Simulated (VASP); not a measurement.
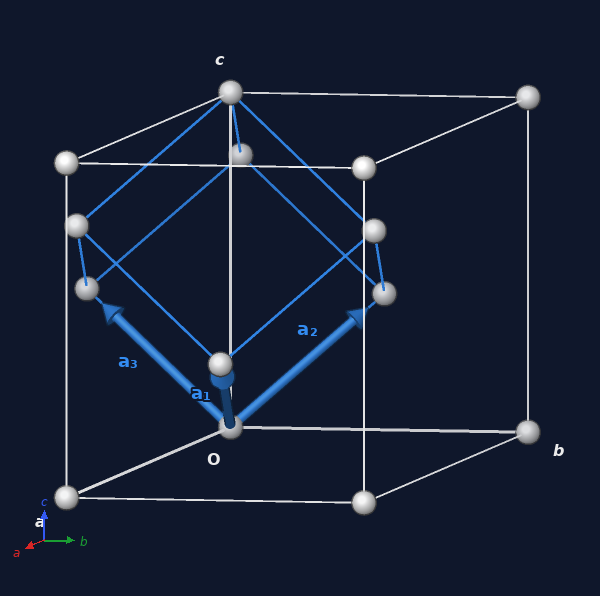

The conventional cell (thin) and a primitive cell (coloured, vectors a₁, a₂, a₃), with the lattice points alone. Crystal: Te, coordinates from a relaxation with VASP Kohn-Sham DFT of a periodic cell, optB88-vdW, VASP PAW PBE potentials, recommended in VASP 6.6.1. All values are computed from the atomic coordinates in the standard setting (tolerance 0.002 Å).

a = 4.612 Å, b = 4.612 Å, c = 5.403 Å, α = 90.00°, β = 90.00°, γ = 120.00°.

What is the centring, and how are the primitive vectors built?

Answer. R, rhombohedral (trigonal, hexagonal axes), with lattice points at (0, 0, 0), (2/3, 1/3, 1/3), (1/3, 2/3, 2/3). a₁ = 2/3 a + 1/3 b + 1/3 c; a₂ = −1/3 a + 1/3 b + 1/3 c; a₃ = −1/3 a − 2/3 b + 1/3 c.

Give the primitive cell's size and content.

Answer. Edges 3.215, 3.215, 3.215 Å; angles 91.67°, 91.67°, 91.67°; volume 33.18 Å³, 1/3 of the conventional cell; 1 of its 3 atoms.

The optB88-vdW cell relaxation behind this took 2.5 min of wall time on one MPI rank of Intel Xeon 6975P-C (Granite Rapids). Command: `mpirun -np 1 vasp_std > vasp.out`. The host was shared, so the time is rough.
